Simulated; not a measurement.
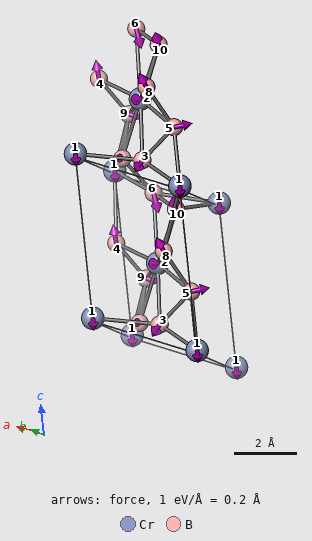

Starting geometry of a crystal of CrB4 (set up in P1) (coarse preliminary run) with the computed forces as purple arrows. The picture is a ball-and-stick view of the cell of the calculation, repeated 1 × 1 × 2 with one cell outlined, seen from a free direction.

These are results of DFT PBE, scalar-relativistic, plane waves, PAW, not measurements. Settings: plane-wave cutoff 420 eV; k-point mesh 6 × 6 × 4; occupations gaussian; smearing width 0.2 eV; no spin polarisation; cell and atoms relaxed; force threshold 0.025 eV/Å; at most 60 steps.

Question: What follows when this structure is relaxed?

Answer: It isn't relaxed: the largest force vector, on a B atom, is 3.81 eV/Å. The atoms end up moving mostly along the starting forces (cosine between the two patterns 0.90). The energy falls by 215 meV per atom in 4 accepted moves (5 points after the start). The largest force component goes from 3 to 0.014 eV/Å. Pressure: 21.35 GPa at the start and 0.03 GPa at the end. At 1 point the geometry stayed and the basis and grid were re-selected for the new cell (energy shift of 0.6 meV per atom at most each time). A B atom moves most relative to the cell: 0.23 Å roughly along [0 1 −2]. Largest moves by element: B 0.23 Å, Cr 0.11 Å. Cell: a 3.809 → 3.894 Å (+2.2 %), b 3.856 → 3.895 Å (+1.0 %), c 5.430 → 5.537 Å (+2.0 %), α 71.8° → 70.6°, β 72.0° → 70.6°, γ 90.2° → 89.5°. Volume +3.7 %. Some distances before and after: B–B 2.160 → 1.822 Å, B–B 1.623 → 1.857 Å, B–Cr 2.433 → 2.206 Å, B–B 2.078 → 1.857 Å. Bond angles that change, for instance: Cr–B–B 137.1° → 153.6°, Cr–B–B 78.9° → 66.9°, Cr–B–B 55.3° → 66.9°. The space group (tolerance 0.01 Å) goes from P1 (No. 1) to Immm (No. 71).

Cost: the PBE cell relaxation behind this (10 atoms in its input) took 42 s of wall time on one thread of AMD EPYC 9R45 (Zen 5), with a peak memory of 0.5 GiB. The command was `dft run input.yaml --threads 1 --pin off --max-ram 2560MiB --backend cpu --events-out ev --progress --plain --runs-dir out`. The host was shared, and the program was a development build.
